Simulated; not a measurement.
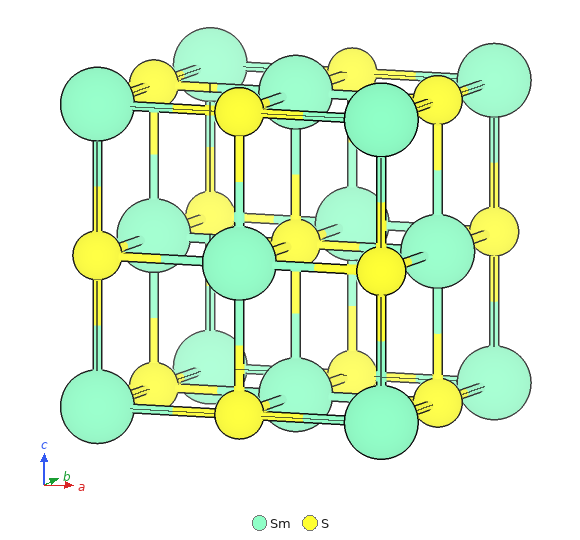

The crystal in a ball-and-stick representation, seen slightly off an axis. The outline marks the conventional unit cell.

**Which compound is drawn?**

SmS. The cell holds 4 Sm, 4 S, counting shared atoms by their share.

**What kind of lattice is this?**

Face-centred cubic.

**Name the space group.**

Fm-3m (No. 225), with Sm on 4a and S on 4b.

**Which textbook structure type do you recognise?**

Rock salt (NaCl type).

**What surrounds each S atom?**

Six Sm in an octahedral arrangement.

**Describe the connectivity.**

The bonds build a three-dimensional framework.

Origin of the cell: a structure as deposited in the Crystallography Open Database. Earlier steps of the study may have refined or changed the cell and positions. An electronic-structure calculation with the program was run on it.

Cost: the run behind this (2 atoms in its input) took 6.3 s (wall time) on 2 threads of Arm Neoverse V2, with a peak memory of 0.34 GiB. The host was shared with other jobs. The program was a development build.
